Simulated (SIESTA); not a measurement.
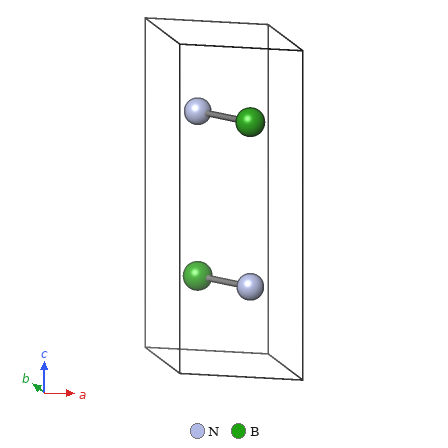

System: BN, space group P6_3/mmc (No. 194). The picture shows the conventional cell.

Starting cell:
```xyz
4
Lattice="2.4982 0.0000 0.0000 -1.2491 2.1635 0.0000 0.0000 0.0000 6.6357" Properties=species:S:1:pos:R:3 pbc="T T T"
N     1.2491    0.7212    1.6589
N     0.0000    1.4424    4.9768
B     1.2491    0.7212    4.9768
B     0.0000    1.4424    1.6589
```

How it was computed, with SIESTA 5.4.2: DFT in numerical atomic orbitals with pseudopotentials, no spin polarisation; energies at scaled volumes of the given cell, shape and fractions fixed, counted from the fit's minimum, third-order Birch-Murnaghan fit. Level: PBE.

```tsv
setting	value
k mesh	12×12×4
occupations	Fermi–Dirac
smearing width	0.05 eV
potentials	PseudoDojo 0.4 standard, converted to PSML, two zetas on semicore shells
program settings	basis DZP, mesh cutoff 800 Ry
```

Describe the result: the energy against volume. The volume takes the values 8.4286, 8.6079, 8.7872, 8.9666, 9.1459, 9.3252, 9.5046 Å³/atom.

A third-order Birch–Murnaghan fit gives V0 = 9.28 Å³/atom, B0 = 240 GPa and B′ = 3.3. The energy is 67.62 meV/atom at volume 8.4286 Å³/atom and 3.77 meV/atom at 9.5046 Å³/atom; the lowest computed point is at volume 9.3252 Å³/atom (0.17 meV/atom).

```csv
volume (Å³/atom),energy (meV/atom)
8.4286,67.62
8.6079,41.03
8.7872,21.54
8.9666,8.53
9.1459,1.56
9.3252,0.17
9.5046,3.77
```

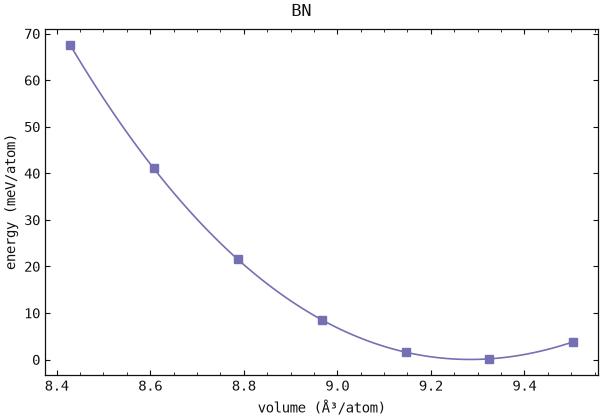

Caveats: mulliken charges mean little with such far-reaching orbitals; the atomic fractions, and in a volume scan the shape, are frozen while scaling, which makes layered, chain and framework solids too stiff.

Cost: the PBE equation of state behind this (4 atoms in its input) took 12 min of wall time on one thread of Arm Neoverse V1. The host was shared with other jobs.
